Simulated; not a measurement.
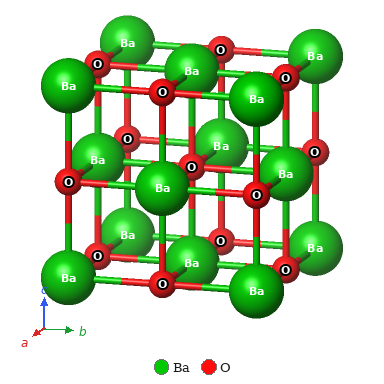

System: BaO, space group Fm-3m (No. 225). The picture shows the conventional cell.

The given structure:
```
CELL_PARAMETERS angstrom
0.00000 2.77211 2.77211
2.77211 0.00000 2.77211
2.77211 2.77211 0.00000
ATOMIC_POSITIONS crystal
Ba 0.00000 0.00000 0.00000
O 0.50000 0.50000 0.50000
```

Computed with an electronic-structure code: third-order Birch-Murnaghan fit to density functional energies at scaled volumes of the given relaxed cell, shape and atoms relaxed at each volume (as far as symmetry leaves them free); energies count from the fitted minimum; plane waves with PAW datasets, Γ-centred k mesh. Level: r2SCAN, no spin polarisation.

```tsv
setting	value
wave cutoff	500 eV
k mesh	8×8×8
occupations	Gaussian
smearing width	0.02 eV
```

What does the calculation give for the energy above the minimum and pressure against volume? The volume takes the values 20.024, 20.664, 21.303, 21.942, 22.581 Å³/atom.

A third-order Birch–Murnaghan fit gives V0 = 21.30 Å³/atom, B0 = 75.8 GPa and B′ = 4.6. The energy above the minimum is 20.3 meV/atom at volume 20.024 Å³/atom and 16.4 meV/atom at 22.581 Å³/atom; the lowest computed point is at volume 21.303 Å³/atom (0.0 meV/atom), and no other minimum shows. The pressure falls from 5.39 GPa at volume 20.024 Å³/atom to −3.88 GPa at 22.581 Å³/atom, and changes sign near 21.30 Å³/atom.

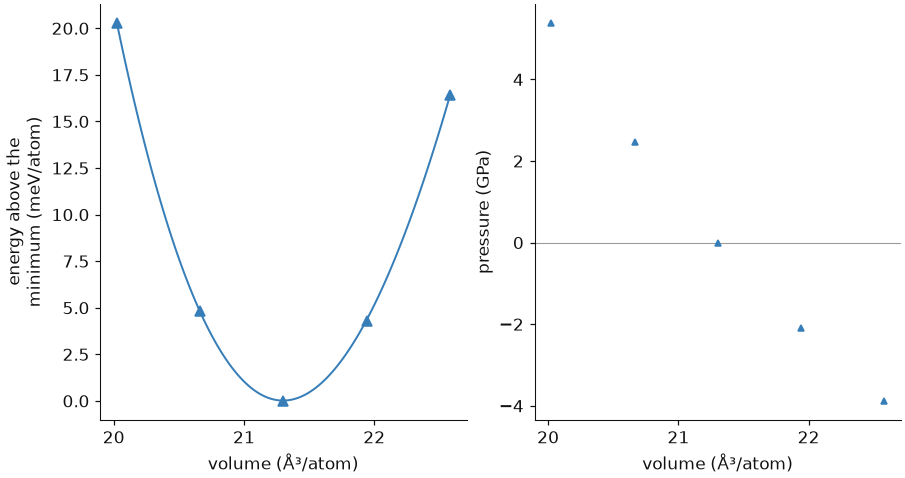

Wall time of the runs with 2 atoms in the input, where recorded: r2SCAN single point (4 runs), 4.9 to 5.1 s each; r2SCAN cell relaxation, 24 s. They ran on one thread of Arm Neoverse N1. Launch command: `dft run input.yaml --threads 1 --pin off --max-ram 2560MiB --backend cpu --events-out ev --progress --plain --runs-dir out`. The times give a sense of scale, and aren't a controlled comparison. The hosts were shared, so the times are rough. The program was a development build.
